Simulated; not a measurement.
CoO₂ (space group P-3m1, No. 164): the end point of a relaxation at fixed volume with the program, DFT r2SCAN, scalar-relativistic, plane waves, PAW.

```
CELL_PARAMETERS angstrom
2.77579 0.00000 0.00000
-1.38789 2.40390 0.00000
0.00000 0.00000 4.35697
ATOMIC_POSITIONS crystal
Co 0.00000 0.00000 0.00000
O 0.33333 0.66667 0.21325
O 0.66667 0.33333 0.78675
```

Describe the stacking along c, with columns A (0, 0), B (1/3, 2/3), C (2/3, 1/3) of the hexagonal mesh.

Co(A) – O(B) – O(C) (three layers in 4.36 Å).

O layers alone: BC, the hexagonal close-packed type.

Co: one octahedral site, counted in one hexagonal cell. One of the two gaps between O layers is empty, 2.50 Å wide.

Polytype symbol 1T, the symbol of a layered MX2 polytype (number of slabs in the repeat and lattice).

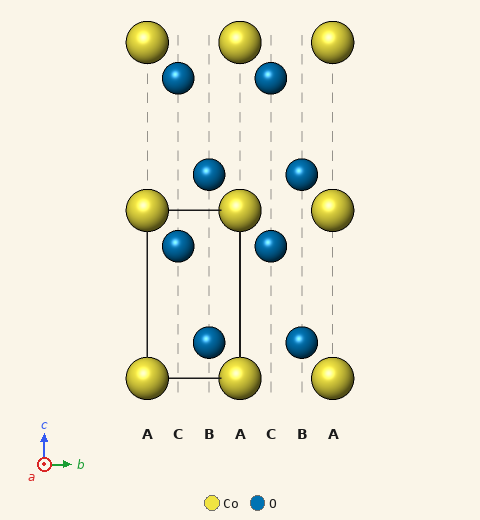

Projection along an edge of the hexagonal mesh, stacking direction c upwards. The dashed lines mark the three columns A (0, 0), B (1/3, 2/3) and C (2/3, 1/3). The sequence starts with the first layer at or above the cell's origin.

The r2SCAN fixed-volume relaxation behind this (3 atoms in its input) needed 5 min of wall time on one thread (processor not recorded). The program was a development build.
